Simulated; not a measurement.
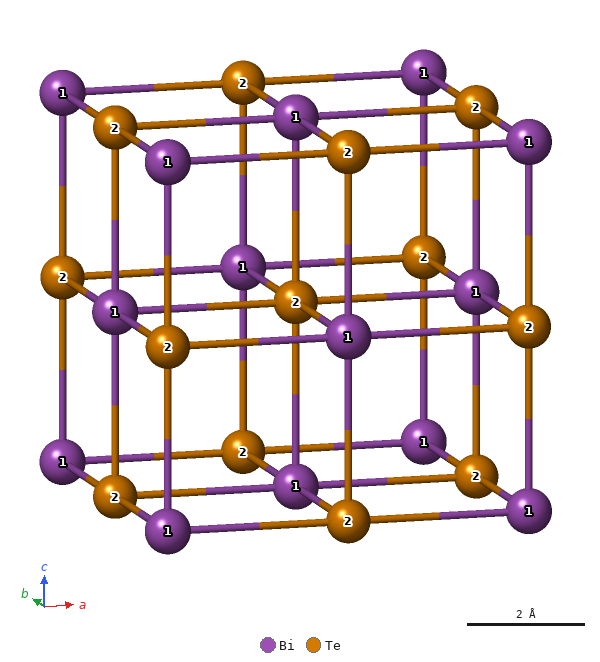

Reference structure: a symmetric starting cell of BiTe. A ball-and-stick model of the conventional cell (4 times the calculation's cell), seen slightly off an axis. Lengths and directions refer to the drawn axes.

Computed with DFT PBEsol, scalar-relativistic, plane waves, PAW. (plane-wave cutoff 420 eV; k-point mesh 12 × 12 × 12; occupations gaussian; smearing width 0.1 eV; no spin polarisation)

The variant: All lengths are scaled by +3.3 % (volume +10.3 %), the atoms keeping their fractional coordinates. No relaxation follows. The starting cell wasn't computed here and needn't be at equilibrium, so the pressure needn't be due to the change alone.

**Predict the response.**

The pressure is −5.3 GPa (not all of it need come from the change, since the unchanged cell can be under pressure at this level too). All forces vanish by symmetry. Among the bonded contacts that change: Bi–Te 3.235 → 3.343 Å. The space group stays Fm-3m (No. 225).

The changed structure in the same view:

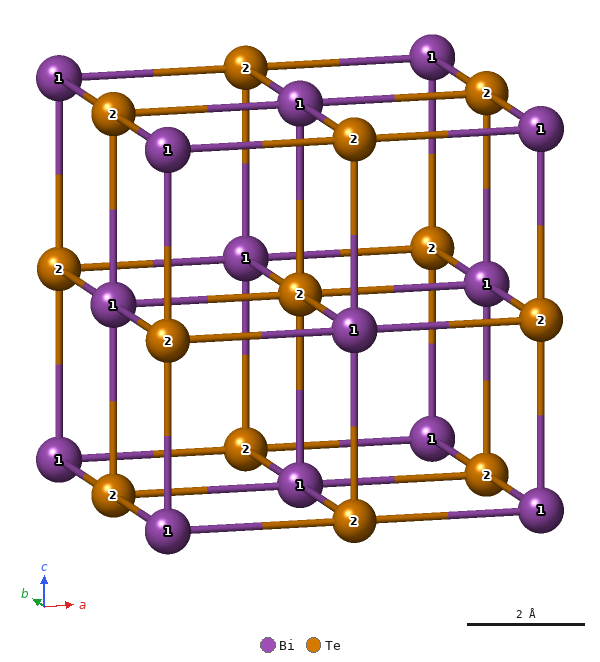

The PBEsol single point behind this (2 atoms in its input) took 9.5 s of wall time on one thread (processor not recorded). The program was a development build.
